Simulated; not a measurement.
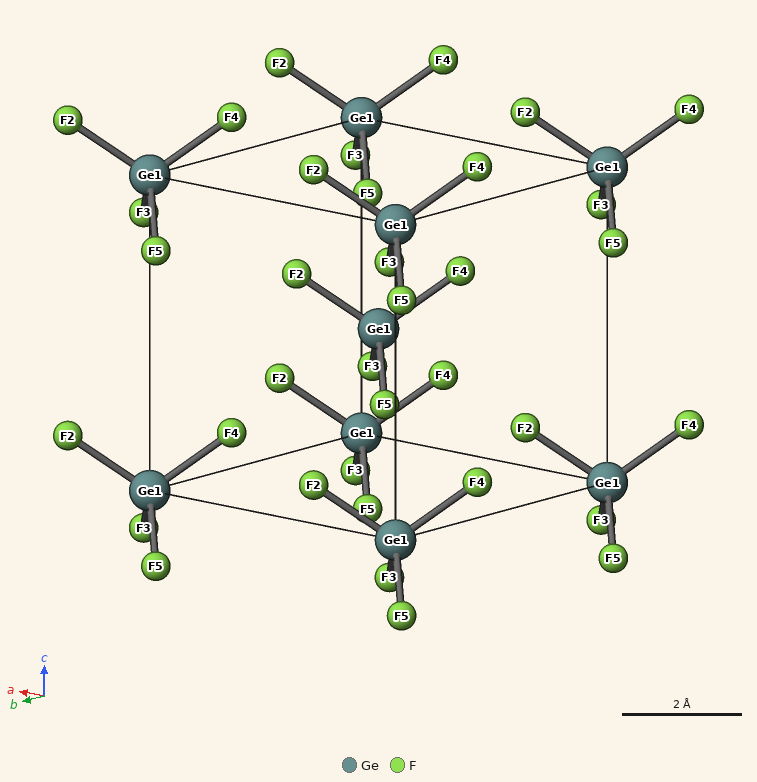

Fig. 1: The structure (ball-and-stick view of the cell 2 times as large as that of the calculation, set on its symmetry axes, seen at an oblique angle; atoms are numbered from 1 in the order of the input).

# Single-point calculation, with input and output: GeF$_{4}$

The run: single-point calculation of GeF$_{4}$ (5 atoms in the cell). Method and program: DFT, LDA, plane waves, PAW, no spin polarisation.

The structure derives from an entry of the Crystallography Open Database. Figures and captions count atoms from 1; the log counts them from 0 in places.

Output:
```
Engine: dft, aarch64-unknown-linux-gnu
Pseudopotentials: kind: paw
Pseudopotential: Ge, paw, valence charge 14, recommended cutoff 420 eV (normal), Ge.paw
Pseudopotential: F, paw, valence charge 7, recommended cutoff 420 eV (normal), F.paw
Functional definition: SPW92
  exchange = slater_x
  correlation = pw_c
Crystal: 5 atoms, lattice volume = 82.509 Å³
Basis set: ecut = 420 eV, 1601 PW (Γ)
Bands: 26, of which v1, the nominal top of the filled ones, is band 21 counted from 1 (20 counted from 0)
Symmetry: 24 space group operations
Space group: I-43m (ITA 217), of the structure as read, at distance tolerance 4.4e-5 Å
k-points: 29 of 512 (time reversal used)
Non-local potential: Ge, projectors of the file, l = 0: 2, l = 1: 2, l = 2: 3, l = 3: 1
Non-local potential: F, projectors of the file, l = 0: 2, l = 1: 2, l = 2: 1
PAW form: soft (Blöchl's): semilocal exchange-correlation on the pseudo side does not see the compensation charge
PAW frozen core: Ge, regenerated for the run's functional, and the local potential with it (the file was generated under x = pbe(κ = 0.804, μ = 0.2195149727645171), c = pbe(β = 0.06672455060314922))
PAW frozen core: F, regenerated for the run's functional, and the local potential with it (the file was generated under x = pbe(κ = 0.804, μ = 0.2195149727645171), c = pbe(β = 0.06672455060314922))
PAW one-centre angular grid: Ge, 590 points (default); XC on 64 Gauss nodes
PAW one-centre angular grid: F, 110 points (default); XC on 64 Gauss nodes
Initial density: superposition of atomic densities (neutral atoms: chi_scale 0, normalization atom), corrected by the library's trained network
Initial wavefunctions: pseudopotential atomic-orbital guess
Functional: x = slater, c = lda
SCF iter   1: F=—  HF=-7390.962482 eV  |F-HF|=—  |Δ(HF+E_count)|=         —  Δρ=1.66e-2  dr2=1.63e-1  ethr=1.77e-3  ⟨swp⟩=6.1  Hψ=3459  notcnv=0
preconditioner: auto → Resta (q_TF=auto, 2.438 Å⁻¹)  ε∞=2.7  [insulator: Δε(μ)=5.149 eV  Ē_g=20.565 eV  σ=0.050 eV  W_gap=1.00  n_scr=18 (ndim 8)  ℏωp=26.5 eV  f_vac=0.308  D(μ)=0.00/eV (n_scr^D=0)  ε∞_Penn≈2.7]
SCF iter   2: F=—  HF=-7390.915703 eV  |F-HF|=—  |Δ(HF+E_count)|=   4.68e-2  Δρ=4.20e-3  dr2=3.77e-3  ethr=3.89e-4  ⟨swp⟩=2.1  Hψ=1412  notcnv=0  defer=29
SCF iter   3: F=—  HF=-7390.914245 eV  |F-HF|=—  |Δ(HF+E_count)|=   1.46e-3  Δρ=1.39e-3  dr2=8.02e-4  ethr=8.97e-6  ⟨swp⟩=2.0  Hψ=1252  notcnv=0  defer=29
SCF iter   4: F=—  HF=-7390.914007 eV  |F-HF|=—  |Δ(HF+E_count)|=   2.38e-4  Δρ=3.67e-4  dr2=5.15e-5  ethr=1.91e-6  ⟨swp⟩=2.1  Hψ=1242  notcnv=0  defer=29
SCF iter   5: F=—  HF=-7390.913962 eV  |F-HF|=—  |Δ(HF+E_count)|=   4.49e-5  Δρ=6.87e-5  dr2=4.21e-6  ethr=1.23e-7  ⟨swp⟩=2.0  Hψ=986  notcnv=0  defer=29
SCF iter   6: F=—  HF=-7390.913964 eV  |F-HF|=—  |Δ(HF+E_count)|=   1.47e-6  Δρ=1.69e-5  dr2=1.24e-7  ethr=1.00e-8  ⟨swp⟩=3.0  Hψ=1433  notcnv=0  defer=29
SCF iter   7: F=-7390.913964 eV  HF=-7390.913964 eV  |F-HF|=1.50e-8  |Δ(HF+E_count)|=   7.86e-8  Δρ=5.17e-6  dr2=1.40e-8  ethr=2.38e-10  ⟨swp⟩=12.1  Hψ=4572  notcnv=0
SCF 1 converged in 7 iterations: F = -7390.913964 eV  dr2 = 1.40e-8
  greatest PAW one-centre occupation: 0.999 electrons in one spin orbital (limit 2), on the Ge atom at site 0 (counted from 0), in its partial waves of l = 2
```

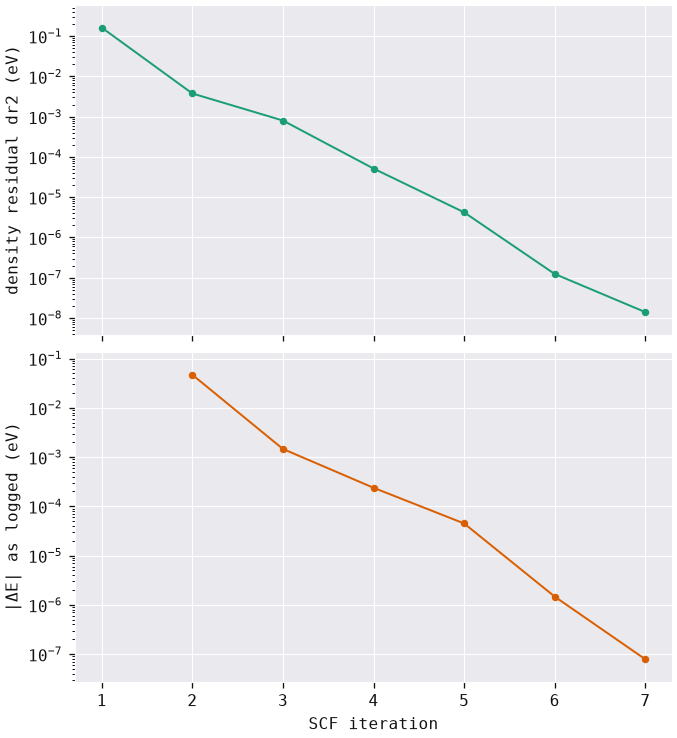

Fig. 2: Convergence of the self-consistent field: density residual dr2 and size of the energy change against the SCF iteration. The residual falls at every step.

```
SCF converged after 7 iterations
Free energy (F): -7390.913964 eV
Harris-Foulkes:  -7390.913964 eV  (|F-HF|=1.50e-8)
Internal energy: -7390.913964 eV  (E = F + TS)
E sigma→0 (E₀):  -7390.913964 eV
Fermi energy:    0.122962 eV
--- Per-component energies (eV) ---
  E_band       = -524.198202
  E_kinetic    = 926.780631
  E_local      = -6080.720533  (includes V_loc(G=0)·N_el)
  E_nonlocal   = 732.040821
  E_hartree    = 2478.246514
  E_xc         = -381.766090
  E_vxc        = -462.312041  (∫ρ·V_xc dr)
  E_paw        = -2698.179574  (= ΣΔE_a)
  E_vpaw       = -596.491185  (= ΣTr[D̂ρ^β])
  E_aug_tail   = 0.008439  (compensation charges beyond the density's cutoff)
  E_ewald      = -2369.685504
  E_core_change = 2.361333  (= ΣΔE_core)
  E_smearing   = -0.000000  (= −TS)
  E_closure    = 0.000000  (closes the sum)
  Σ components = -7390.913964   (vs F -7390.913964, Δ=0.00e0)
--- Forces (eV/Å), atoms counted from 1 ---
  atom   1  Ge     0.00000000     0.00000000     0.00000000
  atom   2  F     -0.20770265    -0.20770265    -0.20770265
  atom   3  F     -0.20770265     0.20770265     0.20770265
  atom   4  F      0.20770265     0.20770265    -0.20770265
  atom   5  F      0.20770265    -0.20770265     0.20770265
  max |Σ_I F_I| component: 1.39e-16 eV/Å
--- Stress (GPa, compression-positive) ---
       -3.002331       0.000000       0.000000
       -0.000000      -3.002331       0.000000
        0.000000       0.000000      -3.002331
  P = ⅓ Tr σ = -3.0023 GPa (-30.023 kbar)
--- Band table (eV; the first three rows and the last of 29) ---
  k-point 0: bands = ["-25.1205", "-25.1205", "-25.1205", "-24.4059", "-24.4059", "-23.2825", "-21.4940", "-21.4940", "-21.4940", "-7.8313", "-5.8440", "-5.8440", "-5.8440", "-3.2975", "-3.2975", "-3.2975", "-3.0150", "-3.0150", "-2.9469", "-2.9469", "-2.9469", "2.7958", "8.9471", "10.0728", "10.0728", "10.0728"]
  k-point 1: bands = ["-25.1206", "-25.1201", "-25.1198", "-24.4060", "-24.4059", "-23.2588", "-21.5158", "-21.5057", "-21.4943", "-7.9108", "-5.8507", "-5.7926", "-5.6863", "-3.3731", "-3.3199", "-3.2576", "-3.0882", "-3.0564", "-2.9741", "-2.9223", "-2.9021", "2.9923", "8.8665", "9.8929", "9.9829", "10.0143"]
  k-point 2: bands = ["-25.1210", "-25.1194", "-25.1181", "-24.4061", "-24.4061", "-23.1990", "-21.5718", "-21.5334", "-21.4950", "-8.0673", "-5.8665", "-5.6540", "-5.3293", "-3.4959", "-3.3958", "-3.3661", "-3.1763", "-3.0922", "-3.0331", "-2.8543", "-2.8111", "3.4880", "8.4779", "9.4589", "9.8728", "10.0152"]
  k-point 28: bands = ["-25.1152", "-25.1152", "-25.1152", "-24.4068", "-24.4068", "-22.9391", "-21.6527", "-21.6527", "-21.6527", "-8.5805", "-4.8420", "-4.8420", "-4.8420", "-4.0987", "-4.0987", "-3.6649", "-3.6649", "-3.6649", "-2.5504", "-2.5504", "-2.5504", "5.4521", "7.8663", "7.8663", "7.8663", "10.7623"]
```

File v_z.tsv:
```
# z_ang	v_es[eV]	v_tot[eV]
# format = dft-planar-average/11
# xc	lda
# density_cutoff_ev	1680
# datasets	Ge=:simpson_from_first_knot:soft:shift=-2816765	F=:simpson_from_first_knot:soft:shift=-709576
# lattice	-2.742499673	2.742499673	2.742499673
# lattice	2.742499673	-2.742499673	2.742499673
# lattice	2.742499673	2.742499673	-2.742499673
# sites	5
# site	32	0.000000000	0.000000000	0.000000000
# site	9	0.981677482	0.981677482	0.981677482
# site	9	-1.760822190	1.760822190	1.760822190
# site	9	1.760822190	1.760822190	-1.760822190
# site	9	1.760822190	-1.760822190	1.760822190
0.000000	-5.072541e0	-1.605204e1
0.148442	-4.720700e0	-1.560029e1
0.296884	-3.681504e0	-1.426466e1
0.445326	-2.058863e0	-1.217189e1
0.593769	-9.173429e-2	-9.623623e0
0.742211	2.037586e0	-6.899492e0
0.890653	3.557156e0	-4.861235e0
1.039095	4.044311e0	-3.971704e0
1.187537	4.166413e0	-3.556910e0
1.335979	4.138252e0	-3.377581e0
1.484421	4.109889e0	-3.259979e0
1.632864	4.201639e0	-3.065074e0
1.781306	4.425625e0	-2.763049e0
1.929748	4.773437e0	-2.348184e0
2.078190	5.282401e0	-1.780766e0
2.226632	5.715300e0	-1.305553e0
2.375074	5.831482e0	-1.173538e0
2.523517	5.715300e0	-1.305553e0
2.671959	5.282401e0	-1.780766e0
2.820401	4.773437e0	-2.348184e0
2.968843	4.425625e0	-2.763049e0
3.117285	4.201639e0	-3.065074e0
3.265727	4.109889e0	-3.259979e0
3.414169	4.138252e0	-3.377581e0
3.562612	4.166413e0	-3.556910e0
3.711054	4.044311e0	-3.971704e0
3.859496	3.557156e0	-4.861235e0
4.007938	2.037586e0	-6.899492e0
4.156380	-9.173429e-2	-9.623623e0
4.304822	-2.058863e0	-1.217189e1
4.453264	-3.681504e0	-1.426466e1
4.601707	-4.720700e0	-1.560029e1
```

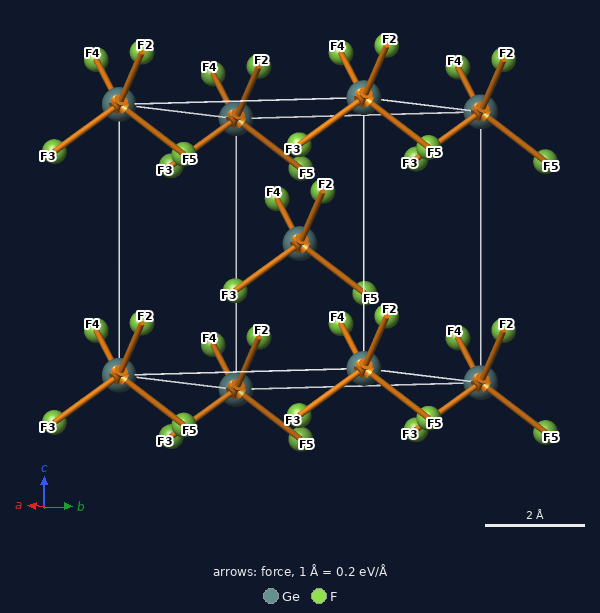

Fig. 3: Forces on the atoms as orange arrows (ball-and-stick view of the cell 2 times as large as that of the calculation, set on its symmetry axes, seen at an oblique angle; atoms are numbered from 1 in the order of the input). The largest act on all 4 F atoms (0.36 eV/Å). The geometry is not a stationary point of this energy.

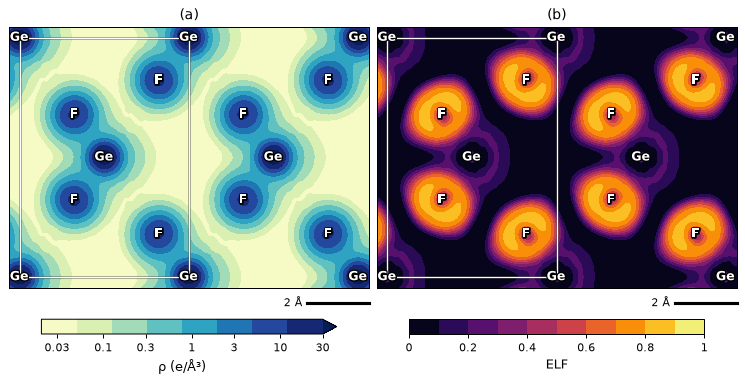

Fig. 4: (a) valence pseudo-density; (b) ELF on the (011) plane of the conventional cell. Ge–F (1.70 Å): ρ at the midpoint is about 1.1 e/Å³; the ELF is about 0.50 at the midpoint. Away from the nuclei the density in this plane falls to 0.003 e/Å³ at its lowest. In a PAW calculation such maps are meaningful between the atoms, not at the nuclei.

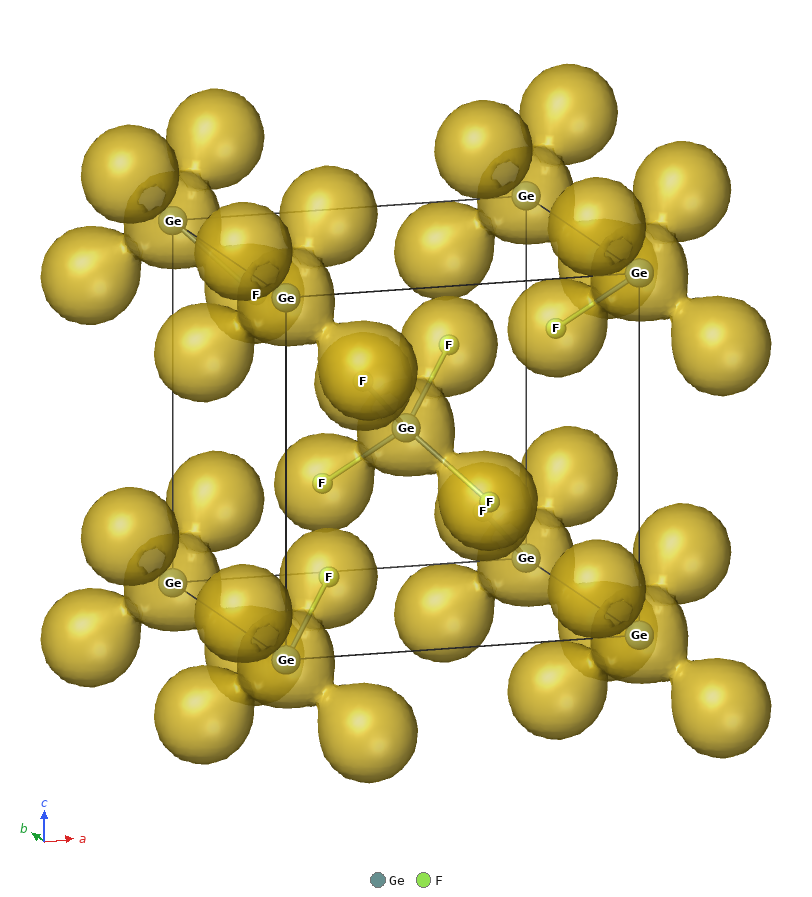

Fig. 5: Isosurface of the valence charge density (pseudo) at 1 e/Å³ (yellow), seen slightly off an axis. Sticks mark near contacts. The outline is the cell set on symmetry axes. At this value the density breaks into separate islands; it holds about 75 % of the electrons treated as valence (semicore included). On the grid the lowest density along these lines, outside the cores, is 1.1 e/Å³ (Ge–F, 1.70 Å).

This output came from the following input.

Input:
```yaml
crystal:
  lattice:
    - [-2.7424996725, 2.7424996725, 2.7424996725]
    - [2.7424996725, -2.7424996725, 2.7424996725]
    - [2.7424996725, 2.7424996725, -2.7424996725]
  atoms:
    - { symbol: Ge, position: [0.0, 0.0, 0.0] }
    - { symbol: F, position: [0.3579498996, 0.3579498996, 0.3579498996] }
    - { symbol: F, position: [0.6420501004, 0.0, 0.0] }
    - { symbol: F, position: [0.0, 0.0, 0.6420501004] }
    - { symbol: F, position: [0.0, 0.6420501004, 0.0] }
basis:
  ecutwfc: 420
  ecutrho_ratio: 4
kpoints:
  mp_grid: { grid: [8, 8, 8] }
hamiltonian:
  xc: lda
scf:
  occupations: { method: gaussian, width: 0.05 }
output:
  forces: true
  stress: true
  write_density: true
  write_potential: true
  elf: true
  volumetric_format: npy
```

Command:
```bash
dft run input.yaml --threads 8 --pin off --max-ram 15360MiB --backend cpu --events-out ev --progress --plain --runs-dir out
```

Results in brief:

| quantity | value |
| --- | --- |
| outcome | converged |
| space group (tolerance 0.01 Å) | I-43m (217) |
| electrons treated | 42 |
| free energy | −7390.9140 eV |
| Fermi energy | 0.123 eV |
| gap on the k-point mesh | 5.35 eV |
| pressure | −3.00 GPa |
| largest force (length of the vector) | 0.360 eV/Å |
| hardware | 8 threads of Arm Neoverse V1, 24 GiB of memory available, shared host |
| wall time | 1.4 s (CPU time 8.9 s) |
| peak memory | 0.41 GiB |

Settings chosen away from the usual ones: hamiltonian.xc = "lda".
